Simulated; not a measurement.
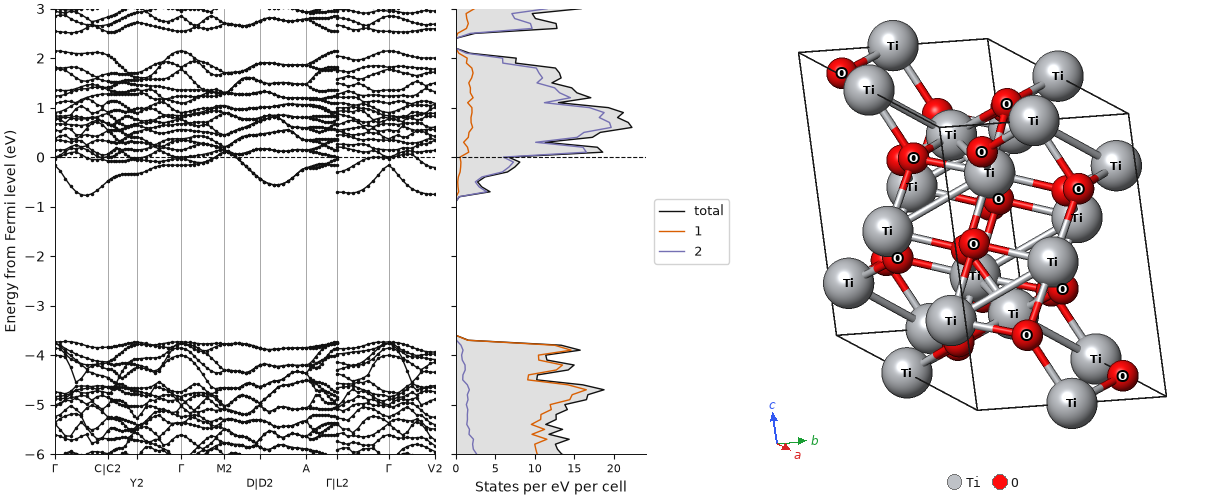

Band structure and density of states, beside the structure. Energies are counted from the Fermi level. The partial curves are projected on Löwdin-orthogonalised atomic shells.

The material is Ti₃O₅, space group C2/c (No. 15), 16 atoms in the cell.

DFT PBEsol, scalar-relativistic, plane waves, PAW, no spin polarisation, 8×8×6 k mesh, 420 eV cutoff, Gaussian smearing of 0.1 eV.

Q: The numbered curves are projections. Which is which? The candidates: O 2p, Ti 3d.

A: 1 is O 2p; 2 is Ti 3d.

Q: Metal, semiconductor or insulator?

A: A metal: bands cross the Fermi level along this path.

Run time: the PBEsol single point behind this (16 atoms in its input) took 85 s (wall time) on 4 threads of virtual AMD Turin (Zen 5), with a peak memory of 3.4 GiB. The host was shared with other jobs. The program was a development build.
